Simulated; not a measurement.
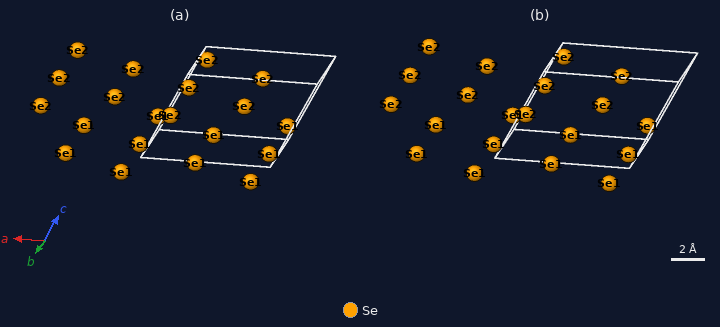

Left: a symmetric starting cell of Se (made from another compound by putting Se in place of O). Right: the same structure after one change, at the same scale. Style: ball-and-stick. Shown: the conventional cell (2 times the calculation's cell), repeated 2 × 2 × 1 with one cell outlined, from a free direction. Lengths and directions refer to the drawn axes.

All numbers below come from an electronic-structure code, DFT PBEsol, scalar-relativistic, plane waves, PAW. (plane-wave cutoff 420 eV; k-point mesh 10 × 10 × 8; occupations gaussian; smearing width 0.1 eV; no spin polarisation)

Which change leads from the left to the right?

Answer. All lengths are scaled by +4.0 % (volume +12.3 %), the atoms keeping their fractional coordinates. No relaxation follows. The starting cell wasn't computed here and needn't be at equilibrium, so the pressure needn't be due to the change alone.

And its effect?

Answer. The pressure is 14.3 GPa (not all of it need come from the change, since the unchanged cell can be under pressure at this level too). The principal stresses (compression positive) are 45.3 GPa roughly along [1 0 2], −1.0 GPa along b, −1.3 GPa along a. The largest forces, 21 eV/Å, act on Se1 and Se2; on Se1 it points roughly along [1 0 2]. Near-neighbour distances before and after: Se–Se 1.715 → 1.783 Å. The space group stays C2/m (No. 12).

Timing: the PBEsol single point behind this (2 atoms in its input) took 47 s on one thread (processor not recorded). Command: `dft run input.yaml --threads 1 --pin off --max-ram 1331MiB --backend cpu --events-out ev --progress --plain --runs-dir out`. The program was a development build.
